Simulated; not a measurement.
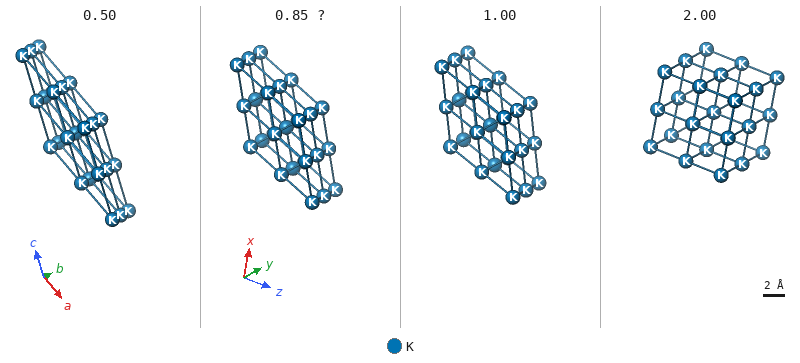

Energy scan for crystalline K (Im-3m), in which the ratio of the cell's length along [111] to its lengths across, counted as 1 for the reference, is changed at fixed volume (a trigonal path), with the atoms kept at their fractional coordinates. x, y and z are the Cartesian axes of the input. A ball-and-stick model of the cell of the calculation, repeated 2 × 2 × 2 with one cell outlined, seen slightly off an axis.

These are results of DFT PBE, scalar-relativistic, plane waves, PAW, not measurements. (plane-wave cutoff 420 eV; k-point mesh 14 × 14 × 14; occupations gaussian; smearing width 0.15 eV; no spin polarisation). Energies (free energies at the smearing named) are counted from the cell as listed in its source, which wasn't relaxed.

```tsv
axial ratio over its reference value	ΔE (meV/atom)
0.50	762
0.60	353
0.71	138
0.85	?
0.93	5
1.00	0
1.08	5
1.20	22
1.41	61
1.70	99
2.00	111
```

Estimate the missing energy from the other rows, and compare with the calculation.

A straight line between the two neighbours gives 53 meV/atom. A cubic through the four nearest rows (0.60, 0.71, 0.93, 1.00) gives, with Lagrange weights, (−0.1157)(353) + (0.4275)(138) + (1.0331)(5) + (−0.3448)(0) = 23 meV/atom. The calculation gives 26 meV/atom, so the cubic is 3 meV/atom too low and the straight line 27 meV/atom too high, as the curve bends upwards here.

The whole profile:

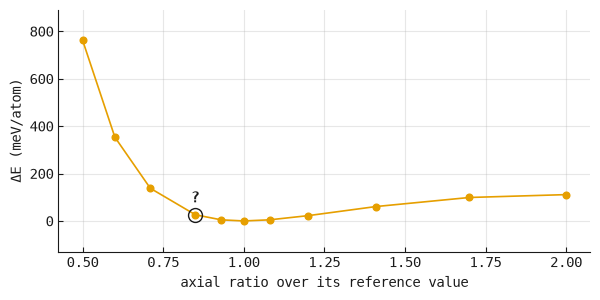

Time and hardware: 11 of the runs behind this (PBE single point) took 3.9 to 13 s of wall time each (median 9.8 s), on one thread of Arm Neoverse N1 or Arm Neoverse V1. Launch command: `dft run input.yaml --threads 1 --pin off --max-ram 2560MiB --backend cpu --events-out ev --progress --plain --runs-dir out`. The hosts were shared, and the program was a development build.
